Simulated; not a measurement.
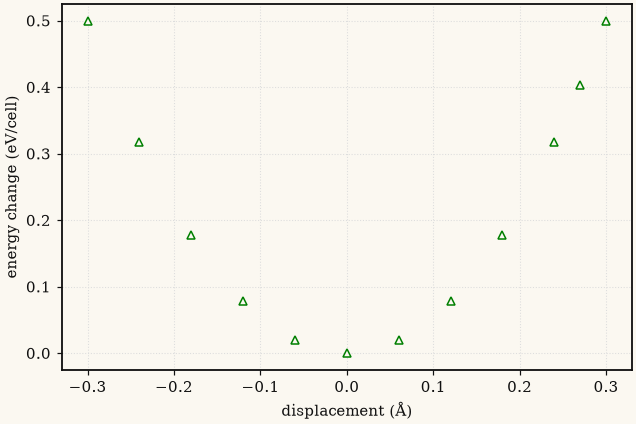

The plot gives the computed energy change against displacement for Si, space group C2/m (No. 12).

Starting cell:
```
CELL_PARAMETERS angstrom
6.95664 -1.93352 -0.00496
6.95664 1.93352 -0.00496
-0.75596 0.00000 6.31989
ATOMIC_POSITIONS crystal
Si 0.05566 0.05566 0.87412
Si 0.94434 0.94434 0.12588
Si 0.55923 0.55923 0.65364
Si 0.44077 0.44077 0.34636
Si 0.21289 0.21289 0.05707
Si 0.78711 0.78711 0.94293
Si 0.72703 0.72703 0.58560
Si 0.27297 0.27297 0.41440
```

Method: one atom of a crystal moved along a line, all else fixed, by plane-wave density functional theory with PAW datasets, free energies less that of the undisturbed cell, pressure positive in compression; scalar-relativistic. Level: PBE, no spin polarisation.

```
       setting                              value
   wave cutoff                             420 eV
        k mesh                            10×10×6
   occupations                           Gaussian
smearing width                            0.03 eV
       k shift             (0, 0, 0) (mesh steps)
         start                            relaxed
    moved atom                                  1
     direction  (0, 1, 0) (Cartesian unit vector)
```

The points at displacement −0.24, −0.12, 0.06, 0.18 and 0.3 follow from computed ones by symmetry.

From this curve and the settings, what does the calculation give for the force along the direction (sum over moved atoms), pressure and gap on the k mesh at the same points?

The force along the direction (sum over moved atoms) falls from 3.39 eV/Å at displacement −0.30 Å to −3.39 eV/Å at 0.30 Å, and changes sign near 0.00 Å. The pressure goes from 0.697 GPa at displacement −0.30 Å to 0.697 GPa at 0.30 Å, not monotonically, with a low of 0.001 GPa at 0.00 Å. The gap on the k mesh stays open and runs from 0.219 eV at displacement −0.30 Å to 0.219 eV at 0.30 Å, with its largest value, 0.287 eV, at 0.00 Å.

```
displacement (Å)  force along the direction (sum over moved atoms) (eV/Å)  pressure (GPa)  gap on the k mesh (eV)
           -0.30                                                     3.39           0.697                   0.219
           -0.24                                                     2.68           0.441                   0.247
           -0.18                                                     1.99           0.246                   0.266
           -0.12                                                     1.32           0.109                   0.278
           -0.06                                                     0.65           0.028                   0.285
            0.00                                                     0.00           0.001                   0.287
            0.06                                                    -0.65           0.028                   0.285
            0.12                                                    -1.32           0.109                   0.278
            0.18                                                    -1.99           0.246                   0.266
            0.24                                                    -2.68           0.441                   0.247
            0.27                                                    -3.03           0.561                   0.235
            0.30                                                    -3.39           0.697                   0.219
```

Time and hardware: 7 of the runs behind this (PBE single point; inputs of 8 atoms) took 37 to 88 s of wall time each (median 60 s), on 2 threads of Intel Xeon at 2.7 GHz. Launch command: `dft run input.yaml --threads 2 --pin off --max-ram 5120MiB --backend cpu --events-out ev --progress --plain --runs-dir out`. The hosts were shared, and the program was a development build.
